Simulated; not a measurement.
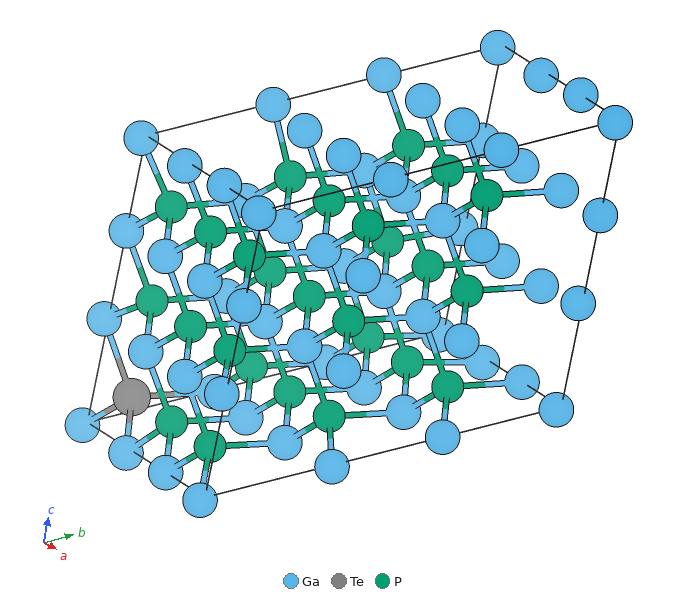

This ball-and-stick model is shown slightly off an axis. The parallelepiped is the simulation cell.

- The compound is Ga$_{27}$TeP$_{26}$.
- Its lattice is face-centred cubic, its space group F-43m (No. 216).
- There are 54 atoms in the cell: 27 Ga, 1 Te, 26 P.
- Each Te is bonded to four Ga in a tetrahedral arrangement. Each P has four Ga in a tetrahedral arrangement.
- Counting atoms within bonding range gives coordination numbers of Ga 4.
- The bonds build a three-dimensional framework.

Provenance: a structure as deposited in the Crystallography Open Database, repeated into a supercell with a point defect put in. The atoms were relaxed in a fixed cell with the program, DFT, PBE, plane-wave PAW, scalar-relativistic, frozen cores.

Run time: the run behind this (54 atoms in its input) needed 3.4 min of wall time on 4 threads of Intel Xeon Platinum 8259CL (Skylake/Cascade Lake), with a peak memory of 6.6 GiB. The host was shared with other jobs. The program was a development build.
